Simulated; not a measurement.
# BiClO: geometry relaxation (part 3 of 3)

The same run, continued: BiClO (P4/nmm, 6 atoms in the cell); DFT, LDA, plane waves, PAW, no spin polarisation; cutoff 420 eV, 6×6×4 k-mesh, Fermi–Dirac smearing of 0.02 eV. The structure derives from an entry of the Crystallography Open Database. The geometry comes from this level: PBE.

Geometry of the input (Å; fractional positions):
```
3.9109  0.0000  0.0000
0.0000  3.9109  0.0000
0.0000  0.0000  8.1080
Bi 0.5000  0.0000  0.3424
Bi 0.0000  0.5000  0.6576
Cl 0.0000  0.5000  0.1708
Cl 0.5000  0.0000  0.8292
O  0.0000  0.0000  0.5000
O  0.5000  0.5000  0.5000
```

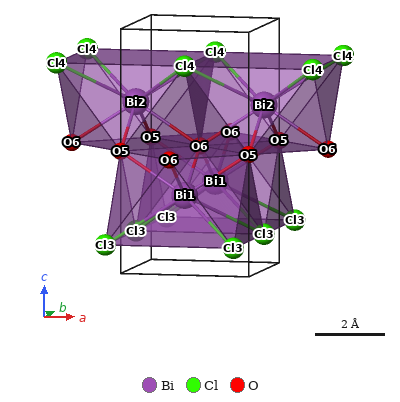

Figure 1. The geometry at step 6 of the log (polyhedral view of the cell of the calculation, seen slightly off an axis; polyhedra are completed across the faces of the cell; atoms are numbered from 1 in the order of the input).

### Output, continued
```
  k-point 2: bands = ["-13.5079", "-13.2776", "-13.2726", "-13.2726", "-13.2505", "-13.2114", "-13.2042", "-13.1909", "-13.1909", "-13.1738", "-10.1523", "-7.2528", "-5.8821", "-4.9458", "-0.9767", "1.2929", "3.6175", "3.6175", "5.8107", "6.0984", "6.0984", "6.5392", "6.9453", "6.9453", "7.4319", "7.4319", "7.8820", "7.9390", "10.8456", "11.2473", "13.6683", "13.6683", "15.4261", "15.4261"]
  k-point 29: bands = ["-13.4912", "-13.4912", "-13.2501", "-13.2501", "-13.1907", "-13.1907", "-13.1847", "-13.1847", "-13.1825", "-13.1825", "-8.1571", "-8.1571", "-4.8715", "-4.8715", "-1.7056", "-1.7056", "3.3581", "3.3581", "5.3511", "5.3511", "5.8364", "5.8364", "6.3153", "6.3153", "6.7007", "6.7007", "7.6047", "7.6047", "12.9083", "12.9083", "14.4532", "14.4532", "14.9652", "14.9652"]
--- Relaxed structure (8 steps of the walk, 8 accepted, 2 SCFs on fresh bases) ---
  F+E_penalty+E_count = -27373.20685652 eV   max|allowed force component| = 3.661e-3 eV/Å   (the final SCF, on the basis selected at the relaxed cell)
  cell:  # Å, volume = 106.2848 Å³
    - [3.8500423652645273, -1.6992100683259307e-34, 1.0573619787285518e-33]
    - [1.0384061528658465e-33, 3.8500423652645277, 7.929646985521008e-34]
    - [2.5049332640896726e-33, 1.643961565007224e-33, 7.170348838518077]
  atoms:
    - { symbol: Bi, position: [0.49999999999999994, -3.4061467880925194e-34, 0.3253305238112851] }
    - { symbol: Bi, position: [-2.813019697035516e-33, 0.5, 0.6746694761887149] }
    - { symbol: Cl, position: [1.5941056655580426e-33, 0.5, 0.14477673529044974] }
    - { symbol: Cl, position: [0.49999999999999994, -2.298123134134712e-34, 0.8552232647095503] }
    - { symbol: O, position: [2.074554880518789e-33, 7.304748533499622e-34, 0.49999999999999994] }
    - { symbol: O, position: [0.49999999999999994, 0.5, 0.49999999999999994] }
```

### File rho_z.tsv
```
# z_ang	rho[e/angstrom^3]
# format = dft-planar-average/11
# lattice	3.850042365	-0.000000000	0.000000000
# lattice	0.000000000	3.850042365	0.000000000
# lattice	0.000000000	0.000000000	7.170348839
# sites	6
# site	83	1.925021183	-0.000000000	2.332733344
# site	83	-0.000000000	1.925021183	4.837615495
# site	17	0.000000000	1.925021183	1.038099696
# site	17	1.925021183	0.000000000	6.132249143
# site	8	0.000000000	0.000000000	3.585174419
# site	8	1.925021183	1.925021183	3.585174419
0.000000	1.312092e-1
0.149382	1.438587e-1
0.298765	1.811233e-1
0.448147	2.370662e-1
0.597529	2.927374e-1
0.746911	3.281881e-1
0.896294	3.446819e-1
1.045676	3.607008e-1
1.195058	3.866639e-1
1.344440	4.140066e-1
1.493823	4.357816e-1
1.643205	4.755608e-1
1.792587	5.526579e-1
1.941969	6.528180e-1
2.091352	7.465874e-1
2.240734	8.062630e-1
2.390116	8.111923e-1
2.539499	7.590057e-1
2.688881	6.709834e-1
2.838263	5.842386e-1
2.987645	5.491927e-1
3.137028	6.202057e-1
3.286410	7.845271e-1
3.435792	9.407209e-1
3.585174	1.001799e0
3.734557	9.407209e-1
3.883939	7.845271e-1
4.033321	6.202057e-1
4.182703	5.491927e-1
4.332086	5.842386e-1
4.481468	6.709834e-1
4.630850	7.590057e-1
4.780233	8.111923e-1
4.929615	8.062630e-1
5.078997	7.465874e-1
5.228379	6.528180e-1
5.377762	5.526579e-1
5.527144	4.755608e-1
5.676526	4.357816e-1
5.825908	4.140066e-1
5.975291	3.866639e-1
6.124673	3.607008e-1
6.274055	3.446819e-1
6.423438	3.281881e-1
6.572820	2.927374e-1
6.722202	2.370662e-1
6.871584	1.811233e-1
7.020967	1.438587e-1
```

### File v_z.tsv
```
# z_ang	v_es[eV]	v_tot[eV]
# format = dft-planar-average/11
# xc	lda
# density_cutoff_ev	1680
# datasets	Bi=:simpson_from_first_knot:soft:shift=-2840333	Cl=:simpson_from_first_knot:soft:shift=-1080662	O=:simpson_from_first_knot:soft:shift=-566719
# lattice	3.850042365	-0.000000000	0.000000000
# lattice	0.000000000	3.850042365	0.000000000
# lattice	0.000000000	0.000000000	7.170348839
# sites	6
# site	83	1.925021183	-0.000000000	2.332733344
# site	83	-0.000000000	1.925021183	4.837615495
# site	17	0.000000000	1.925021183	1.038099696
# site	17	1.925021183	0.000000000	6.132249143
# site	8	0.000000000	0.000000000	3.585174419
# site	8	1.925021183	1.925021183	3.585174419
0.000000	1.383844e1	5.848957e0
0.149382	1.356696e1	5.491915e0
0.298765	1.259606e1	4.275409e0
0.448147	1.097572e1	2.279907e0
0.597529	9.137595e0	-2.517825e-2
0.746911	7.472515e0	-2.205329e0
0.896294	6.166299e0	-4.011760e0
1.045676	5.281151e0	-5.314110e0
1.195058	4.781351e0	-6.118567e0
1.344440	4.506659e0	-6.607420e0
1.493823	4.182414e0	-7.100134e0
1.643205	3.431698e0	-7.986796e0
1.792587	2.026525e0	-9.462031e0
1.941969	1.823203e-1	-1.128918e1
2.091352	-1.472877e0	-1.287297e1
2.240734	-2.369895e0	-1.369006e1
2.390116	-2.368485e0	-1.362444e1
2.539499	-1.414234e0	-1.265536e1
2.688881	3.565194e-1	-1.097189e1
2.838263	2.632256e0	-8.911275e0
2.987645	3.955772e0	-7.912689e0
3.137028	3.932627e0	-8.319310e0
3.286410	3.349404e0	-9.264431e0
3.435792	2.556746e0	-1.031513e1
3.585174	2.218658e0	-1.074670e1
3.734557	2.556746e0	-1.031513e1
3.883939	3.349404e0	-9.264431e0
4.033321	3.932627e0	-8.319310e0
4.182703	3.955772e0	-7.912689e0
4.332086	2.632256e0	-8.911275e0
4.481468	3.565194e-1	-1.097189e1
4.630850	-1.414234e0	-1.265536e1
4.780233	-2.368485e0	-1.362444e1
4.929615	-2.369895e0	-1.369006e1
5.078997	-1.472877e0	-1.287297e1
5.228379	1.823203e-1	-1.128918e1
5.377762	2.026525e0	-9.462031e0
5.527144	3.431698e0	-7.986796e0
5.676526	4.182414e0	-7.100134e0
5.825908	4.506659e0	-6.607420e0
5.975291	4.781351e0	-6.118567e0
6.124673	5.281151e0	-5.314110e0
6.274055	6.166299e0	-4.011760e0
6.423438	7.472515e0	-2.205329e0
6.572820	9.137595e0	-2.517825e-2
6.722202	1.097572e1	2.279907e0
6.871584	1.259606e1	4.275409e0
7.020967	1.356696e1	5.491915e0
```

### Trajectory as extended XYZ (Å, eV, eV/Å), 10 frames, from step=1 to step=10
```
6
Lattice="3.9109 0.0000 0.0000 0.0000 3.9109 0.0000 0.0000 0.0000 8.1080" Properties=species:S:1:pos:R:3:forces:R:3 step=1 energy=-27372.92331 pressure_GPa=-6.10
Bi    1.9554    0.0000    2.7763    0.0000   0.0000   0.4784
Bi    0.0000    1.9554    5.3316    0.0000   0.0000  -0.4784
Cl    0.0000    1.9554    1.3852    0.0000   0.0000   0.2518
Cl    1.9554    0.0000    6.7228    0.0000   0.0000  -0.2518
O     0.0000    0.0000    4.0540    0.0000   0.0000   0.0000
O     1.9554    1.9554    4.0540    0.0000   0.0000   0.0000
6
Lattice="3.7557 0.0000 0.0000 0.0000 3.7557 0.0000 0.0000 0.0000 7.7518" Properties=species:S:1:pos:R:3:forces:R:3 step=2 energy=-27373.08940 pressure_GPa=4.12
Bi    1.8778    0.0000    2.6145    0.0000   0.0000  -0.4471
Bi    0.0000    1.8778    5.1373    0.0000   0.0000   0.4471
Cl    0.0000    1.8778    1.2889    0.0000   0.0000  -0.2486
Cl    1.8778    0.0000    6.4629    0.0000   0.0000   0.2486
O     0.0000    0.0000    3.8759    0.0000   0.0000   0.0000
O     1.8778    1.8778    3.8759    0.0000   0.0000   0.0000
6
Lattice="3.8177 0.0000 0.0000 0.0000 3.8177 0.0000 0.0000 0.0000 7.6036" Properties=species:S:1:pos:R:3:forces:R:3 step=3 energy=-27373.17739 pressure_GPa=-0.11
Bi    1.9089    0.0000    2.5351    0.0000   0.0000  -0.0544
Bi    0.0000    1.9089    5.0685    0.0000   0.0000   0.0544
Cl    0.0000    1.9089    1.1974    0.0000   0.0000  -0.0394
Cl    1.9089    0.0000    6.4062    0.0000   0.0000   0.0394
O     0.0000    0.0000    3.8018    0.0000   0.0000   0.0000
O     1.9089    1.9089    3.8018    0.0000   0.0000   0.0000
6
Lattice="3.8441 0.0000 0.0000 0.0000 3.8441 0.0000 0.0000 0.0000 7.2904" Properties=species:S:1:pos:R:3:forces:R:3 step=4 energy=-27373.21703 pressure_GPa=-0.32
Bi    1.9220    0.0000    2.3876    0.0000   0.0000  -0.0243
Bi    0.0000    1.9220    4.9029    0.0000   0.0000   0.0243
Cl    0.0000    1.9220    1.0680    0.0000   0.0000   0.0362
Cl    1.9220    0.0000    6.2224    0.0000   0.0000  -0.0362
O     0.0000    0.0000    3.6452    0.0000   0.0000   0.0000
O     1.9220    1.9220    3.6452    0.0000   0.0000   0.0000
6
Lattice="3.8582 0.0000 0.0000 0.0000 3.8582 0.0000 0.0000 0.0000 7.1283" Properties=species:S:1:pos:R:3:forces:R:3 step=5 energy=-27373.22099 pressure_GPa=0.07
Bi    1.9291    0.0000    2.3123    0.0000   0.0000   0.0742
Bi    0.0000    1.9291    4.8160    0.0000   0.0000  -0.0742
Cl    0.0000    1.9291    1.0311    0.0000   0.0000  -0.0175
Cl    1.9291    0.0000    6.0972    0.0000   0.0000   0.0175
O     0.0000    0.0000    3.5641    0.0000   0.0000   0.0000
O     1.9291    1.9291    3.5641    0.0000   0.0000   0.0000
6
Lattice="3.8521 0.0000 0.0000 0.0000 3.8521 0.0000 0.0000 0.0000 7.1922" Properties=species:S:1:pos:R:3:forces:R:3 step=6 energy=-27373.22166 pressure_GPa=0.01
Bi    1.9261    0.0000    2.3440    0.0000   0.0000  -0.0094
Bi    0.0000    1.9261    4.8482    0.0000   0.0000   0.0094
Cl    0.0000    1.9261    1.0466    0.0000   0.0000   0.0007
Cl    1.9261    0.0000    6.1456    0.0000   0.0000  -0.0007
O     0.0000    0.0000    3.5961    0.0000   0.0000   0.0000
O     1.9261    1.9261    3.5961    0.0000   0.0000   0.0000
6
Lattice="3.8508 0.0000 0.0000 0.0000 3.8508 0.0000 0.0000 0.0000 7.2009" Properties=species:S:1:pos:R:3:forces:R:3 step=7 energy=-27373.22157 pressure_GPa=-0.01
Bi    1.9254    0.0000    2.3471    0.0000   0.0000   0.0032
Bi    0.0000    1.9254    4.8538    0.0000   0.0000  -0.0032
Cl    0.0000    1.9254    1.0490    0.0000   0.0000  -0.0012
Cl    1.9254    0.0000    6.1519    0.0000   0.0000   0.0012
O     0.0000    0.0000    3.6004    0.0000   0.0000   0.0000
O     1.9254    1.9254    3.6004    0.0000   0.0000   0.0000
6
Lattice="3.8508 0.0000 0.0000 0.0000 3.8508 0.0000 0.0000 0.0000 7.2009" Properties=species:S:1:pos:R:3:forces:R:3 step=8 energy=-27373.20643 pressure_GPa=-0.22
Bi    1.9254    0.0000    2.3471    0.0000   0.0000  -0.0006
Bi    0.0000    1.9254    4.8538    0.0000   0.0000   0.0006
Cl    0.0000    1.9254    1.0490    0.0000   0.0000  -0.0013
Cl    1.9254    0.0000    6.1519    0.0000   0.0000   0.0013
O     0.0000    0.0000    3.6004    0.0000   0.0000   0.0000
O     1.9254    1.9254    3.6004    0.0000   0.0000   0.0000
6
Lattice="3.8500 0.0000 0.0000 0.0000 3.8500 0.0000 0.0000 0.0000 7.1703" Properties=species:S:1:pos:R:3:forces:R:3 step=9 energy=-27373.20791 pressure_GPa=0.03
Bi    1.9250    0.0000    2.3327    0.0000   0.0000  -0.0036
Bi    0.0000    1.9250    4.8376    0.0000   0.0000   0.0036
Cl    0.0000    1.9250    1.0381    0.0000   0.0000   0.0028
Cl    1.9250    0.0000    6.1322    0.0000   0.0000  -0.0028
O     0.0000    0.0000    3.5852    0.0000   0.0000   0.0000
O     1.9250    1.9250    3.5852    0.0000   0.0000   0.0000
6
Lattice="3.8500 0.0000 0.0000 0.0000 3.8500 0.0000 0.0000 0.0000 7.1703" Properties=species:S:1:pos:R:3:forces:R:3 step=10 energy=-27373.20686 pressure_GPa=0.02
Bi    1.9250    0.0000    2.3327    0.0000   0.0000  -0.0037
Bi    0.0000    1.9250    4.8376    0.0000   0.0000   0.0037
Cl    0.0000    1.9250    1.0381    0.0000   0.0000   0.0028
Cl    1.9250    0.0000    6.1322    0.0000   0.0000  -0.0028
O     0.0000    0.0000    3.5852    0.0000   0.0000   0.0000
O     1.9250    1.9250    3.5852    0.0000   0.0000   0.0000
```

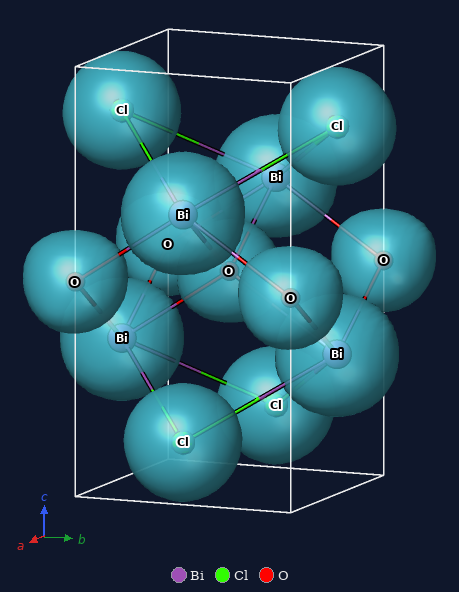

Figure 2. Isosurface of the valence charge density (pseudo) at 0.6 e/Å³ (cyan), seen slightly off an axis. Sticks mark near contacts. The outline is the cell set on symmetry axes. At this value the density breaks into separate islands; it holds about 70 % of the electrons treated as valence (semicore included). It is pinched off along the Bi–O (2.30 Å) and Bi–Cl (3.01 Å) contacts. On the grid the lowest density along these lines, outside the cores, is 0.49 e/Å³ (Bi–O, 2.30 Å) and 0.19 e/Å³ (Bi–Cl, 3.01 Å). The fields are those of the smooth PAW valence density.

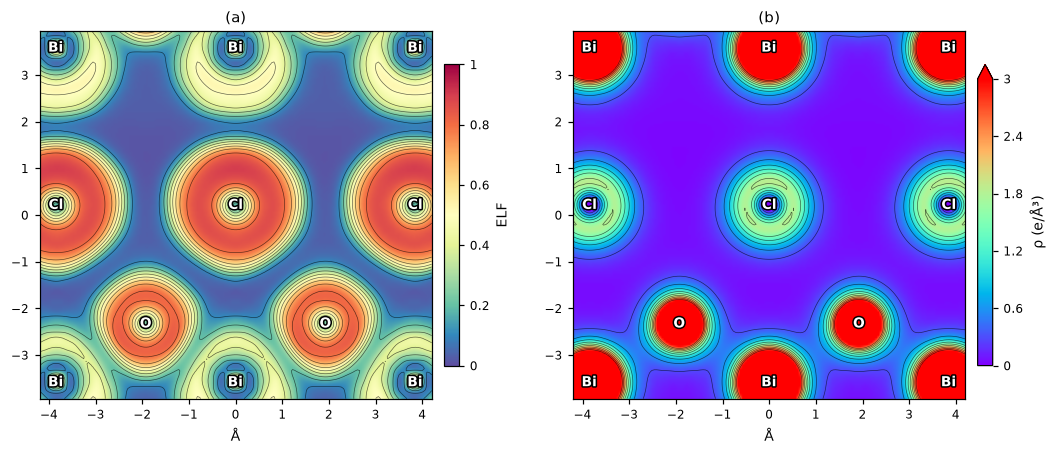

Figure 3. (a) ELF; (b) valence electron density on the (010) plane of the conventional cell. The section cuts through Bi, Cl and O sites. Bi–O (2.30 Å): the density is about 0.51 e/Å³ at the midpoint; the ELF peaks at about 0.85 in the valence shell of O, 0.6 Å from its nucleus, and drops to about 0.20 between the two atoms. Away from the nuclei the density in this plane falls to 0.02 e/Å³ at its lowest. The strong features right at Bi lie inside the PAW spheres (semicore, d or f shells) and say nothing about bonding.

### Results in brief

```tsv
quantity	value
outcome	converged
space group (tolerance 0.01 Å)	P4/nmm (129)
electrons treated	56
free energy	−27373.2069 eV
Fermi energy	9.571 eV
gap on the k-point mesh	2.59 eV
pressure	0.02 GPa
final volume	106.28 Å³
largest force (length of the vector) at the end	0.004 eV/Å
final cell	a = 3.850 Å, b = 3.850 Å, c = 7.170 Å, α = 90.00°, β = 90.00°, γ = 90.00°
hardware	4 threads of Arm Neoverse V1, 24 GiB of memory available, shared host
wall time	23 s (CPU time 86 s)
peak memory	0.49 GiB
```

### Notes

Spin–orbit coupling is left out, which matters for Bi.
